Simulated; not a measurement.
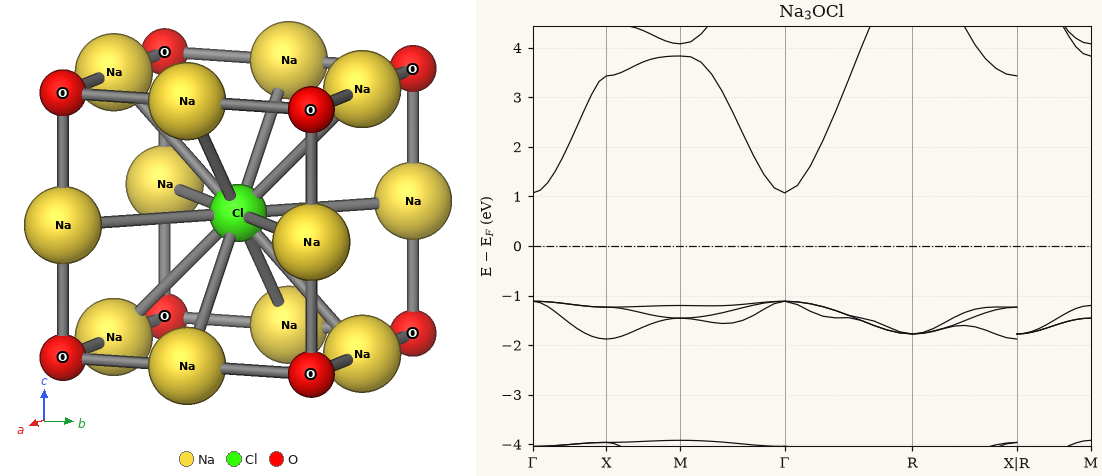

Write a caption that states what the plot shows.

Band structure of cubic antiperovskite-type Na3OCl, space group Pm-3m, 5 atoms in the cell, relaxed with r2SCAN (cubic a = 4.466 Å), beside the structure. Method: PBE, built-in PAW set, no spin polarisation, no spin-orbit coupling, 6×6×6 k mesh, 420 eV cutoff. Energies are counted from the Fermi level.

The material is gapped. The gap along this path is 2.19 eV and direct: both edges lie at Γ. At M the top valence band lies only 0.09 eV lower. Three bands meet at the valence-band top at Γ: it is triply degenerate (spin aside). The direct gaps are 4.67 eV at X, 2.19 eV at Γ and 5.03 eV at M.

LDA, GGA and most meta-GGA functionals understate gaps.

The PBE band structure behind this (5 atoms in its input) took 2.9 s of wall time on 2 threads of AMD EPYC 7R13 (Zen 3). The host was shared, and the program was a development build.
